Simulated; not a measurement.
## Electronic structure of VB$_{18}$N$_{18}$Cl$_{3}$O (slab) in real space

The calculation's input:

```
crystal:
  lattice:
    - [7.5193143265, 0.0, 0.0]
    - [-3.7596571633, 6.5119172258, 0.0]
    - [0.0, 0.0, 24.8030245264]
  atoms:
    - { symbol: B, position: [0.2222222222, 0.1111111111, 0.3225413091] }
    - { symbol: B, position: [0.2222222222, 0.4444444444, 0.3225413091] }
    - { symbol: B, position: [0.2222222222, 0.7777777778, 0.3225413091] }
    - { symbol: B, position: [0.5555555556, 0.1111111111, 0.3225413091] }
    - { symbol: B, position: [0.5555555556, 0.4444444444, 0.3225413091] }
    - { symbol: B, position: [0.5555555556, 0.7777777778, 0.3225413091] }
    - { symbol: B, position: [0.8888888889, 0.1111111111, 0.3225413091] }
    - { symbol: B, position: [0.8888888889, 0.4444444444, 0.3225413091] }
    - { symbol: B, position: [0.8888888889, 0.7777777778, 0.3225413091] }
    - { symbol: "N", position: [0.1111111111, 0.2222222222, 0.3225413091] }
    - { symbol: "N", position: [0.1111111111, 0.5555555556, 0.3225413091] }
    - { symbol: "N", position: [0.1111111111, 0.8888888889, 0.3225413091] }
    - { symbol: "N", position: [0.4444444444, 0.2222222222, 0.3225413091] }
    - { symbol: "N", position: [0.4444444444, 0.5555555556, 0.3225413091] }
    - { symbol: "N", position: [0.4444444444, 0.8888888889, 0.3225413091] }
    - { symbol: "N", position: [0.7777777778, 0.2222222222, 0.3225413091] }
    - { symbol: "N", position: [0.7777777778, 0.5555555556, 0.3225413091] }
    - { symbol: "N", position: [0.7777777778, 0.8888888889, 0.3225413091] }
    - { symbol: B, position: [0.1111111111, 0.2222222222, 0.4586410953] }
    - { symbol: B, position: [0.1111111111, 0.5555555556, 0.4586410953] }
    - { symbol: B, position: [0.1111111111, 0.8888888889, 0.4586410953] }
    - { symbol: B, position: [0.4444444444, 0.2222222222, 0.4586410953] }
    - { symbol: B, position: [0.4444444444, 0.5555555556, 0.4586410953] }
    - { symbol: B, position: [0.4444444444, 0.8888888889, 0.4586410953] }
    - { symbol: B, position: [0.7777777778, 0.2222222222, 0.4586410953] }
    - { symbol: B, position: [0.7777777778, 0.5555555556, 0.4586410953] }
    - { symbol: B, position: [0.7777777778, 0.8888888889, 0.4586410953] }
    - { symbol: "N", position: [0.2222222222, 0.1111111111, 0.4587385553] }
    - { symbol: "N", position: [0.2222222222, 0.4444444444, 0.4587385553] }
    - { symbol: "N", position: [0.2222222222, 0.7777777778, 0.4587385553] }
    - { symbol: "N", position: [0.5555555556, 0.1111111111, 0.4587385553] }
    - { symbol: "N", position: [0.5555555556, 0.4444444444, 0.4587385553] }
    - { symbol: "N", position: [0.5555555556, 0.7777777778, 0.4587385553] }
    - { symbol: "N", position: [0.8888888889, 0.1111111111, 0.4587385553] }
    - { symbol: "N", position: [0.8888888889, 0.4444444444, 0.4587385553] }
    - { symbol: "N", position: [0.8888888889, 0.7777777778, 0.4587385553] }
    - { symbol: V, position: [0.520475967, 0.4539551125, 0.6049828166] }
    - { symbol: O, position: [0.6912680186, 0.3901111997, 0.6049828166] }
    - { symbol: Cl, position: [0.6634442327, 0.7816961737, 0.6049828166] }
    - { symbol: Cl, position: [0.3333333333, 0.3333333333, 0.6754298703] }
    - { symbol: Cl, position: [0.3333333333, 0.3333333333, 0.5345357629] }
basis:
  ecutwfc: 420
kpoints:
  mp_grid: { grid: [3, 3, 1] }
hamiltonian:
  xc: pbe
  dispersion: d3bj
scf:
  occupations: { method: gaussian, width: 0.05 }
output:
  forces: true
  eigenvalues: true
  write_density: true
  write_potential: true
  elf: true
  volumetric_format: npy
relax:
  adjacent_minimum: "off"
  f_tol: 0.04
  max_steps: 100
  constraints:
    - { sites: [0, 1, 2, 3, 4, 5, 6, 7, 8, 9, 10, 11, 12, 13, 14, 15, 16, 17] }
efield:
  axis: 3
  dipole_correction: true
  ramp_width: 0.04
```

Run with:

```sh
dft run input.yaml --threads 4 --pin off --max-ram 10240MiB --backend cpu --events-out ev --progress --plain --runs-dir out
```

The fields are those of the run's last geometry, not of the input's.

Computed without spin polarisation.

The calculation used an electronic-structure code, DFT PBE+D3(BJ), scalar-relativistic, plane waves, PAW.

The density is the valence pseudo-density of a PAW calculation; it isn't the true density close to the nuclei.

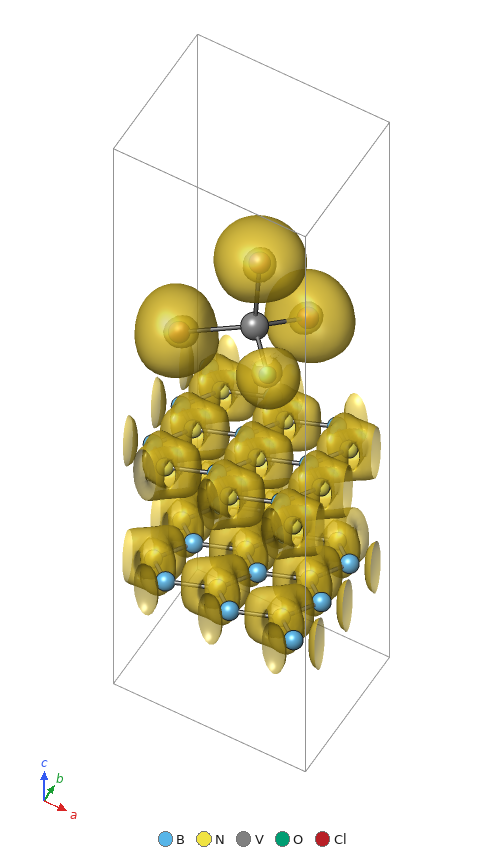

Figure 1. Isosurface of the electron localisation function at 0.75 (yellow), seen at an oblique angle. Core shells and regions of very low density are left out. Sticks mark near contacts.

> Identify the bonds, lone pairs and shells in this picture.

At this value the surface marks out 18 regions on N in which the atom's valence shell and bonds are merged, three regions wrapped around Cl (the valence shell of each) and one region wrapped around O (its valence shell), counted in one cell of 41 atoms. Counts are for one cell; the picture repeats the cell along the surface.


B–N (1.45 Å): the ELF peaks at about 0.95 between the atoms (a polar covalent bond). V–O (1.57 Å): the ELF peaks at about 0.75 in the valence shell of O, 0.5 Å from its nucleus, and is about 0.35 at the midpoint.

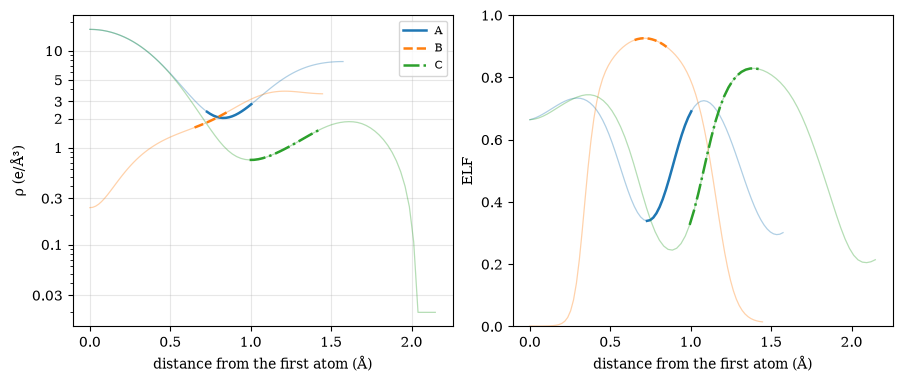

Figure 2. Valence pseudo-density and ELF along straight lines between neighbouring atoms. Thin, pale parts lie inside the atomic spheres.

> Which curve belongs to which contact (B–N, V–Cl and V–O)? The first atom named is at distance zero.

Curve A: V–O (1.57 Å): ρ at the midpoint is about 2.1 e/Å³; the ELF peaks at about 0.75 in the valence shell of O, 0.5 Å from its nucleus, and is about 0.35 at the midpoint. Curve B: B–N (1.45 Å): the density is about 1.8 e/Å³ at the midpoint; the ELF peaks at about 0.95 between the atoms: a polar covalent bond. Curve C: V–Cl (2.15 Å): the density is about 0.78 e/Å³ at the midpoint; the ELF peaks at about 0.85 in the valence shell of Cl, 0.8 Å from its nucleus, and is about 0.50 at the midpoint.

> Does the calculation make it a metal, or give it a gap?

It is gapped, with a Kohn–Sham gap of 0.65 eV at the computed k-points (the band edges may lie off the mesh, which would make the gap smaller).

Time and hardware: the PBE+D3(BJ) relaxation behind this (41 atoms in its input) took 3 min on 4 threads of AMD EPYC 9R45 (Zen 5), with a peak memory of 3.5 GiB. The host was shared, and the program was a development build.
